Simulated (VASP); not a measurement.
Dielectric calculation of WO3 (part 1 of 2)

- system: WO3 (12 atoms in the cell)
- method: Kohn-Sham DFT of a periodic cell, PBE, VASP PAW PBE potentials, recommended (VASP 6.6.1)

The structure derives from an entry of the Crystallography Open Database. The run did not end well. It belongs to a series of runs on one base structure; here: grid = ENCUT=800 k=6x6x10 EDIFF=1e-08 PREC=Accurate LREAL=False SIGMA=0.01.

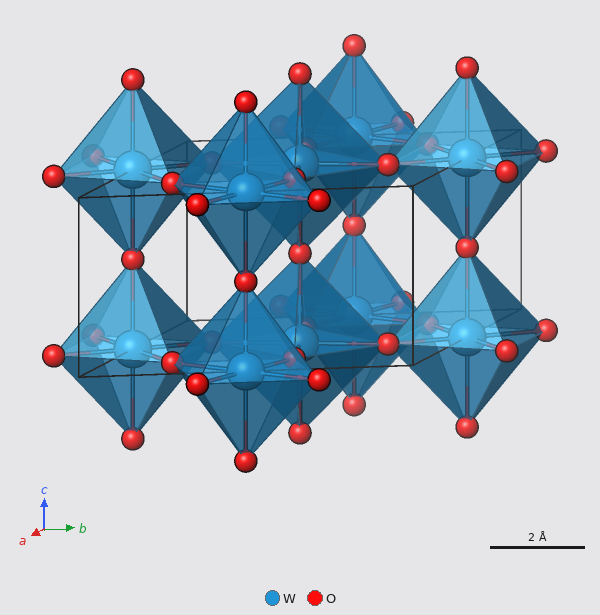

Fig. 1: The structure (polyhedral view of the cell of the calculation, seen slightly off an axis; polyhedra are completed across the faces of the cell).

Outcome

- outcome: stopped at the time limit
- space group (tolerance 0.01 Å): P6/mmm (191)
- hardware: 1 thread of Intel Xeon (Granite Rapids), 64 GiB of memory available, shared host

Diagnosis

The run was cut off by its time limit, so the output is incomplete.

INCAR
```
PREC = Accurate
ENCUT = 800
EDIFF = 1E-8
ISMEAR = 0
SIGMA = 0.01
LREAL = False
LASPH = True
NELM = 100
ALGO = Normal
ISIF = 2
LWAVE = False
LCHARG = False
GGA = PE
LEPSILON = True
```

KPOINTS
```
regular mesh
0
Gamma
  6 6 10
```

POSCAR
```
WO3
1.0
    7.2980000000      0.0000000000      0.0000000000
   -3.6490000000      6.3202533968      0.0000000000
    0.0000000000      0.0000000000      3.8990000000
W O
3 9
Direct
    0.0000000000      0.5000000000      0.0000000000
    0.5000000000      0.5000000000      0.0000000000
    0.5000000000      0.0000000000      0.0000000000
    0.4240000000      0.2120000000      0.0000000000
    0.2120000000      0.7880000000      0.0000000000
    0.7880000000      0.5760000000      0.0000000000
    0.5760000000      0.7880000000      0.0000000000
    0.7880000000      0.2120000000      0.0000000000
    0.2120000000      0.4240000000      0.0000000000
    0.0000000000      0.5000000000      0.5000000000
    0.5000000000      0.5000000000      0.5000000000
    0.5000000000      0.0000000000      0.5000000000
```

Launched with:
```bash
cat potpaw_PBE.64/W_sv/POTCAR potpaw_PBE.64/O/POTCAR > POTCAR
mpirun -np 1 vasp_std > vasp.out
```

OSZICAR
```
N       E                     dE             d eps       ncg     rms          rms(c)
DAV:   1     0.132942454839E+04    0.13294E+04   -0.69011E+04  4996   0.236E+03
DAV:   2    -0.166361152327E+02   -0.13461E+04   -0.12986E+04  5534   0.593E+02
DAV:   3    -0.134120027084E+03   -0.11748E+03   -0.11628E+03  5666   0.174E+02
DAV:   4    -0.136838014227E+03   -0.27180E+01   -0.27093E+01  5470   0.283E+01
DAV:   5    -0.136892928070E+03   -0.54914E-01   -0.54854E-01  5368   0.417E+00    0.816E+01
DAV:   6    -0.110285909343E+03    0.26607E+02   -0.14207E+02  5520   0.638E+01    0.207E+01
DAV:   7    -0.109323594527E+03    0.96231E+00   -0.14948E+01  5137   0.198E+01    0.192E+01
DAV:   8    -0.108860559168E+03    0.46304E+00   -0.30199E+00  5585   0.112E+01    0.438E+00
DAV:   9    -0.108737733030E+03    0.12283E+00   -0.33732E-01  5432   0.357E+00    0.977E-01
DAV:  10    -0.108734768695E+03    0.29643E-02   -0.26941E-02  5972   0.938E-01    0.348E-01
[... 77 further cycles ...]
RMM:   4    -0.417904579350E+01   -0.29040E-03   -0.23075E-03  9202   0.859E-02
RMM:   5    -0.417905922990E+01   -0.13436E-04   -0.17433E-04  9084   0.196E-02
RMM:   6    -0.417906192687E+01   -0.26970E-05   -0.17000E-05  9232   0.512E-03
RMM:   7    -0.417906198994E+01   -0.63071E-07   -0.15193E-06  8578   0.141E-03
RMM:   8    -0.417906201095E+01   -0.21014E-07    0.73401E-08  7262   0.358E-04
RMM:   9    -0.417906200983E+01    0.11250E-08   -0.70274E-08  5191   0.118E-04
 Linear response to external field, progress :
  Direction:   1
       N       E                     dE             d eps       ncg     rms          rms(c)
RMM:   1    -0.297699749364E+01   -0.29770E+01   -0.17452E+01 16894   0.925E+00
RMM:   2    -0.318105324444E+01   -0.20406E+00   -0.20192E-01 14599   0.136E+00    0.254E+00
RMM:   3    -0.310306419379E+01    0.77989E-01   -0.60109E-01 15928   0.235E+00    0.171E+00
RMM:   4    -0.309457262304E+01    0.84916E-02   -0.92908E-02 16068   0.118E+00    0.864E-01
```

Parts of OUTCAR
```
PREC = Accurate
   ENCUT = 800
   EDIFF = 1E-8
   ISMEAR = 0
   LREAL = False
   LASPH = True
   NELM = 100
   ISIF = 2
   GGA = PE
   LEPSILON = True

 ion  position               nearest neighbor table
   1  0.000  0.500  0.000-   5 1.89   8 1.89   6 1.89   9 1.89  10 1.95  10 1.95
   2  0.500  0.500  0.000-   4 1.89   7 1.89   6 1.89   9 1.89  11 1.95  11 1.95
   3  0.500  0.000  0.000-   5 1.89   8 1.89   7 1.89   4 1.89  12 1.95  12 1.95
   4  0.424  0.212  0.000-   2 1.89   3 1.89
   5  0.212  0.788  0.000-   1 1.89   3 1.89
   6  0.788  0.576  0.000-   2 1.89   1 1.89
   7  0.576  0.788  0.000-   2 1.89   3 1.89
   8  0.788  0.212  0.000-   1 1.89   3 1.89
   9  0.212  0.424  0.000-   2 1.89   1 1.89
  10  0.000  0.500  0.500-   1 1.95   1 1.95
  11  0.500  0.500  0.500-   2 1.95   2 1.95
  12  0.500  0.000  0.500-   3 1.95   3 1.95

  LATTYP: Found a hexagonal cell.
 ALAT       =     7.2980000000
 C/A-ratio  =     0.5342559605

  Lattice vectors:

 A1 = (   7.2980000000,   0.0000000000,   0.0000000000)
 A2 = (  -3.6490000000,   6.3202533968,   0.0000000000)
 A3 = (   0.0000000000,   0.0000000000,   3.8990000000)

Analysis of symmetry for initial positions (statically):
=====================================================================
 Subroutine PRICEL returns:
 Original cell was already a primitive cell.

 Routine SETGRP: Setting up the symmetry group for a
 hexagonal supercell.

 Subroutine GETGRP returns: Found 24 space group operations
 (whereof 24 operations were pure point group operations)
 out of a pool of 24 trial point group operations.

The static configuration has the point symmetry D_6h.

Analysis of symmetry for dynamics (positions and initial velocities):
=====================================================================
 Subroutine PRICEL returns:
 Original cell was already a primitive cell.

 Routine SETGRP: Setting up the symmetry group for a
 hexagonal supercell.

 Subroutine GETGRP returns: Found 24 space group operations
 (whereof 24 operations were pure point group operations)
 out of a pool of 24 trial point group operations.

The dynamic configuration has the point symmetry D_6h.

 Subroutine INISYM returns: Found 24 space group operations
 (whereof 24 operations are pure point group operations),
 and found     1 'primitive' translations

----------------------------------------------------------------------------------------

                                     Primitive cell

  volume of cell :     179.8422

  direct lattice vectors                    reciprocal lattice vectors
     7.298000000  0.000000000  0.000000000     0.137023842  0.079110752  0.000000000
    -3.649000000  6.320253397  0.000000000     0.000000000  0.158221504  0.000000000
     0.000000000  0.000000000  3.899000000     0.000000000  0.000000000  0.256476019

  length of vectors
     7.298000000  7.298000000  3.899000000     0.158221504  0.158221504  0.256476019

  position of ions in fractional coordinates (direct lattice)
     0.000000000  0.500000000  0.000000000
     0.500000000  0.500000000  0.000000000
     0.500000000  0.000000000  0.000000000
     0.424000000  0.212000000  0.000000000
     0.212000000  0.788000000  0.000000000
     0.788000000  0.576000000  0.000000000
     0.576000000  0.788000000  0.000000000
     0.788000000  0.212000000  0.000000000
     0.212000000  0.424000000  0.000000000
     0.000000000  0.500000000  0.500000000
     0.500000000  0.500000000  0.500000000
     0.500000000  0.000000000  0.500000000

  ion indices of the primitive-cell ions
   primitive index   ion index
                 1           1
                 2           2
                 3           3
                 4           4
                 5           5
                 6           6
                 7           7
                 8           8
                 9           9
                10          10
                11          11
                12          12

----------------------------------------------------------------------------------------

 KPOINTS: regular mesh

Automatic generation of k-mesh.
 Grid dimensions read from file:
 generate k-points for:    6    6   10

 Generating k-lattice:

  Cartesian coordinates                     Fractional coordinates (reciprocal lattice)
     0.022837307  0.013185125  0.000000000     0.166666667  0.000000000  0.000000000
     0.000000000  0.026370251  0.000000000     0.000000000  0.166666667  0.000000000
     0.000000000  0.000000000  0.025647602     0.000000000  0.000000000  0.100000000

  Length of vectors
     0.026370251  0.026370251  0.025647602

  Shift w.r.t. Gamma in fractional coordinates (k-lattice)
     0.000000000  0.000000000  0.000000000

 Subroutine IBZKPT returns following result:
 ===========================================

 Found     42 irreducible k-points:

 Following reciprocal coordinates:
            Coordinates               Weight
  0.000000  0.000000  0.000000      1.000000
  0.166667  0.000000  0.000000      6.000000
  0.333333  0.000000  0.000000      6.000000
  0.500000  0.000000  0.000000      3.000000
  0.166667  0.166667  0.000000      6.000000
  0.333333  0.166667  0.000000     12.000000
  0.333333  0.333333  0.000000      2.000000
  0.000000  0.000000  0.100000      2.000000
  0.166667  0.000000  0.100000     12.000000
  0.333333  0.000000  0.100000     12.000000
  0.500000  0.000000  0.100000      6.000000
  0.166667  0.166667  0.100000     12.000000
  0.333333  0.166667  0.100000     24.000000
  0.333333  0.333333  0.100000      4.000000
  0.000000  0.000000  0.200000      2.000000
  0.166667  0.000000  0.200000     12.000000
  0.333333  0.000000  0.200000     12.000000
  0.500000  0.000000  0.200000      6.000000
  0.166667  0.166667  0.200000     12.000000
  0.333333  0.166667  0.200000     24.000000
  0.333333  0.333333  0.200000      4.000000
  0.000000  0.000000  0.300000      2.000000
  0.166667  0.000000  0.300000     12.000000
  0.333333  0.000000  0.300000     12.000000
 [... further k-points ...]
   k-points           NKPTS =     42   k-points in BZ     NKDIM =     42   number of bands    NBANDS=     57
   number of dos      NEDOS =    301   number of ions     NIONS =     12
   total plane-waves  NPLWV = 176400
   dimension x,y,z NGX =    70 NGY =   70 NGZ =   36
   dimension x,y,z NGXF=   140 NGYF=  140 NGZF=   72
   ions per type =               3   9
   NGX,Y,Z   is equivalent  to a cutoff of  15.95, 15.95, 15.35 a.u.
   NGXF,Y,Z  is equivalent  to a cutoff of  31.89, 31.89, 30.70 a.u.
 SYSTEM =  unknown system
   PREC   = accura    normal or accurate (medium, high low for compatibility)
   ISTART =      0    job   : 0-new  1-cont  2-samecut
   ICHARG =      2    charge: 1-file 2-atom 10-const
   ISPIN  =      1    spin polarized calculation?
   LNONCOLLINEAR =      F non collinear calculations
   LSORBIT =      F    spin-orbit coupling
   LASPH  =      T    aspherical Exc in radial PAW
   ENCUT  =  800.0 eV  58.80 Ry    7.67 a.u.  16.83 16.83  8.99*2*pi/ulx,y,z
   NELM   =    100;   NELMIN=  2; NELMDL= -5     # of ELM steps
   EDIFF  = 0.1E-07   stopping-criterion for ELM
   LREAL  =      F    real-space projection
   EDIFFG = 0.1E-06   stopping-criterion for IOM
   NSW    =      0    number of steps for IOM
   IBRION =     -1    ionic relax: 0-MD 1-quasi-New 2-CG
   NFREE  =      0    steps in history (QN), initial steepest desc. (CG)
   ISIF   =      2    stress and relaxation
   ISYM   =      2    0-nonsym 1-usesym 2-fastsym
   POTIM  = 0.5000    time-step for ionic-motion
   TEBEG  =    0.0;   TEEND  =   0.0 temperature during run
   PSTRESS=    0.0 pullay stress
   NELECT =      96.0000    total number of electrons
   NUPDOWN=      -1.0000    fix difference up-down
   EMIN   =  10.00;   EMAX   =-10.00  energy-range for DOS
   EFERMI =   0.00;   METHOD = LEGACY
   ISMEAR =     0;   SIGMA  =   0.01  broadening in eV -4-tet -1-fermi 0-gaus
   EFERMI_NEDOS =   21; number of points for ismear=-14 and -15
   IALGO  =     38    algorithm
   IMIX   =      4    mixing-type and parameters
     AMIX     =   0.40;   BMIX     =  1.00
     AMIX_MAG =   1.60;   BMIX_MAG =  1.00
  volume/ion in A,a.u.               =      14.99       101.14
  Fermi-wavevector in a.u.,A,eV,Ry     =   1.328010  2.509575 23.995382  1.763611
  Thomas-Fermi vector in A             =   2.457280
   LORBIT       =      0    0 simple, 1 ext, 2 COOP (PROOUT), +10 PAW based schemes
   GGA     = PE    functional components
   LHFCALC =     F    Hartree Fock is set to
   AEXX    =    0.0000 exact exchange contribution
   IVDW    =     0    specifies the selected vdW correction
   LEPSILON=     T    determine dielectric tensor
   LRPA    =     F    only Hartree local field effects (RPA)
 non-spin polarized calculation
 Gauss-broadening in eV      SIGMA  =   0.01
  energy-cutoff  :      800.00
  volume of cell :      179.84
 maximum number of plane-waves:      9270
 NGX is ok and might be reduce to    70
   NGX = 33   NGY = 33   NGZ = 17

--------------------------------------- Ionic step        1  -------------------------------------------

 number of electron      96.0000010 magnetization

 E-fermi :   0.9538     XC(G=0):  -9.1384     alpha+bet : -8.5662

 val. band max:        0.8814760380   @ k =   0.0000   0.0000   0.5000
 cond. band min:       1.4963890306   @ k =   0.0000   0.0000   0.0000
 fundamental gap:      0.6149129926
 Fermi energy:         0.9538186024

 k-point     1 :       0.0000    0.0000    0.0000
  band No.  band energies     occupation
      1     -74.0171      2.00000
      2     -74.0150      2.00000
      3     -74.0150      2.00000
      4     -38.3244      2.00000
      5     -38.3113      2.00000
      6     -38.3113      2.00000
      7     -38.2283      2.00000
      8     -38.1878      2.00000
      9     -38.1878      2.00000
     10     -38.1269      2.00000
     11     -38.1191      2.00000
     12     -38.1191      2.00000
     13     -17.7449      2.00000
     14     -17.2339      2.00000
     15     -17.2339      2.00000
     16     -16.5125      2.00000
     17     -16.5125      2.00000
     18     -16.4968      2.00000
     19     -15.7478      2.00000
     20     -15.6635      2.00000
     21     -15.6635      2.00000
     22      -6.3249      2.00000
     23      -6.1357      2.00000
     24      -6.1357      2.00000
     25      -4.9495      2.00000
     26      -3.0537      2.00000
     27      -2.8409      2.00000
     28      -2.8409      2.00000
     29      -2.3980      2.00000
     30      -2.0636      2.00000
     31      -1.9515      2.00000
     32      -1.9332      2.00000
     33      -1.9332      2.00000
     34      -1.6906      2.00000
     35      -1.6906      2.00000
     36      -1.6244      2.00000
     37      -1.6244      2.00000
     38      -0.7593      2.00000
     39      -0.7593      2.00000
     40      -0.6208      2.00000
     41      -0.4542      2.00000
     42      -0.4542      2.00000
     43      -0.3751      2.00000
     44      -0.3751      2.00000
     45      -0.2157      2.00000
     46      -0.0568      2.00000
     47      -0.0162      2.00000
     48      -0.0162      2.00000
     49       1.4964      0.00000
     50       1.6102      0.00000
     51       1.6102      0.00000
     52       3.3262      0.00000
```
